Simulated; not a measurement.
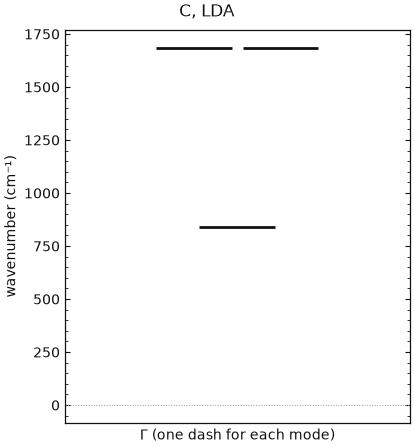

The figure shows the zone-centre optical phonon frequencies (the three acoustic modes are left out) for C, space group R-3m (No. 166).

Structure:
```xyz
2
Lattice="1.2057 0.6961 2.7165 -1.2057 0.6961 2.7165 0.0000 -1.3923 2.7165" Properties=species:S:1:pos:R:3 pbc="T T T"
C     0.0000    0.0000    1.3527
C     0.0000    0.0000    6.7967
```

Method: harmonic phonon frequencies at the zone centre with atoms at rest in the given cell, without the long-range term of polar modes, the three translations left out, imaginary frequencies are negative; plane waves with PAW datasets, Γ-centred k mesh. Level: LDA, no spin polarisation.

wave cutoff 420 eV; k mesh 12×12×12; occupations fixed; pressure 22 GPa; phonon method linear response.

Are there unstable modes?

Answer. No frequency is imaginary, so the structure is stable to these displacements (zone-boundary modes weren't tested here).

Where does the highest mode lie?

Answer. The highest mode lies at 1684.9 cm⁻¹.

Limits of the calculation: a crossing between the sampled k points may be missed; response not fully shown to be converged on the k mesh; gap may have closed between mesh points.

The computed values:

```tsv
frequency (cm⁻¹)
839.6
1684.9
1684.9
```

Timing: the LDA phonon run behind this took 3.9 min (wall time) on one thread of Intel Xeon at 2.5 GHz (Skylake/Cascade Lake), with a peak memory of 1.8 GiB. The command was `dft run input.yaml --threads 1 --pin off --max-ram 3072MiB --backend cpu --events-out ev --progress --plain --runs-dir out`. The host was shared, so the time is rough. The program was a development build.
